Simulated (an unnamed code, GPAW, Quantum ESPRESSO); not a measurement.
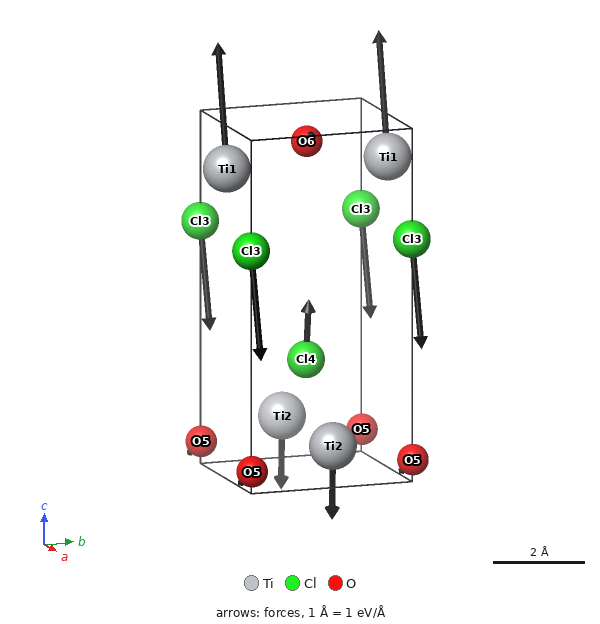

TiClO (6 atoms) with its atoms moved off their places at random, by some hundredths of an ångström. The arrows are the forces from Quantum ESPRESSO (SSSP 1.3 efficiency). The parent cell is a structure as deposited in the Crystallography Open Database.

```
Ti Cl O
1.0
     3.38000    0.00000    0.00000
     0.00000    3.79000    0.00000
     0.00000    0.00000    8.03000
Ti Cl O
2 2 2
Direct
  0.50134 0.00526 0.87744
  0.00909 0.50458 0.11888
  0.98284 0.00366 0.68538
  0.50284 0.49749 0.32102
  0.99720 0.00608 0.06204
  0.49276 0.50543 0.93721
```

The same cell was run in three programs or potential sets. Alike in all runs: functional PBE; k mesh 8 × 7 × 4 on the run's cell of 6 atoms; occupations fermi-dirac, width 0.05 eV; no spin polarisation; no spin-orbit coupling. The table gives the size of the force on four of the six atoms, with the net force on the cell removed.

| program | force on Ti1 (eV/Å) | force on Ti2 (eV/Å) | force on Cl3 (eV/Å) | force on Cl4 (eV/Å) |
| --- | --- | --- | --- | --- |
| Quantum ESPRESSO (SSSP 1.3 efficiency) | 2.321 | 1.257 | 2.069 | 0.999 |
| unnamed-code LAPW (all-electron) | 2.320 | 1.253 | 2.074 | 1.002 |
| GPAW (PAW data 1.2.1) | ? | ? | ? | ? |

Estimate the row of GPAW (PAW data 1.2.1).

Answer. 2.301 eV/Å on Ti1, 1.223 eV/Å on Ti2, 2.119 eV/Å on Cl3 and 1.038 eV/Å on Cl4. The medians of the other rows are 2.321, 1.255, 2.072, 1.000 eV/Å.

How well do the programs agree?

Answer. The force on Ti1, the largest, spans 2.301 to 2.321 eV/Å. Against the median force vectors, the rows deviate by 0.003 eV/Å rms as a rule, and GPAW (PAW data 1.2.1) most, by 0.029 eV/Å. With one functional throughout, the spread comes from potentials, basis sets and numerical settings. Deviations count direction as well as size.

Wall time of the runs with 6 atoms in the input: PBE single point in the unnamed code, 83 s on 4 threads of AMD EPYC 9R14 (Zen 4). The hosts were shared, so the times are rough. The unnamed code was a development build. Quantum ESPRESSO was version 7.5.
